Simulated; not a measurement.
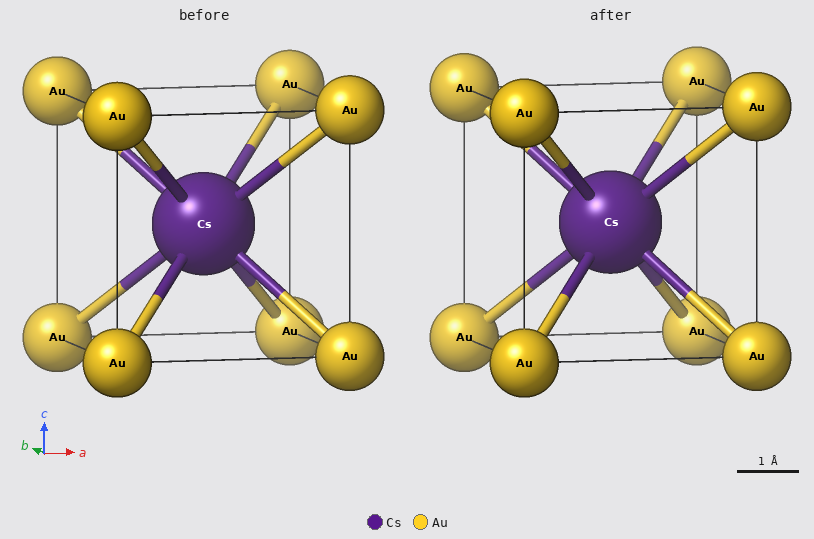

The structure of solid CsAu (set up in P4/mmm) before (left) and after (right) a relaxation, at one scale.

The picture is a ball-and-stick view of the cell of the calculation, seen slightly off an axis.

Case: biaxial strain in the a-b plane of -2.0 %; c and atoms relaxed.

Theory: DFT LDA, scalar-relativistic, plane waves, PAW. Set-up: plane-wave cutoff 420 eV; k-point mesh 8 × 8 × 8; occupations gaussian; smearing width 0.02 eV; no spin polarisation; cell relaxed at fixed a, b, gamma; force threshold 0.008 eV/Å; at most 40 steps.

What changed between the two?

Answer. No atom moves by more than 0.005 Å relative to the cell. Cell: a = b unchanged at 3.966 Å, c 4.096 → 4.151 Å (+1.3 %). Volume +1.3 %. Among the contacts that change: Cs–Cs 4.096 → 4.151 Å, Au–Cs 3.473 → 3.489 Å. The space group stays P4/mmm (No. 123). After 2 accepted moves (3 points after the start) the energy has fallen by 0.6 meV per atom. All forces vanish by symmetry, so only the cell relaxes. The pressure goes from 0.60 to 0.27 GPa. The SCF was repeated once at an unchanged geometry on a basis and grid sized afresh for the cell, which shifted the energy by less than 0.05 meV per atom at most. Cost: 20 s on 1 thread of Arm Neoverse V1, on a shared host, peak memory 0.38 GiB.
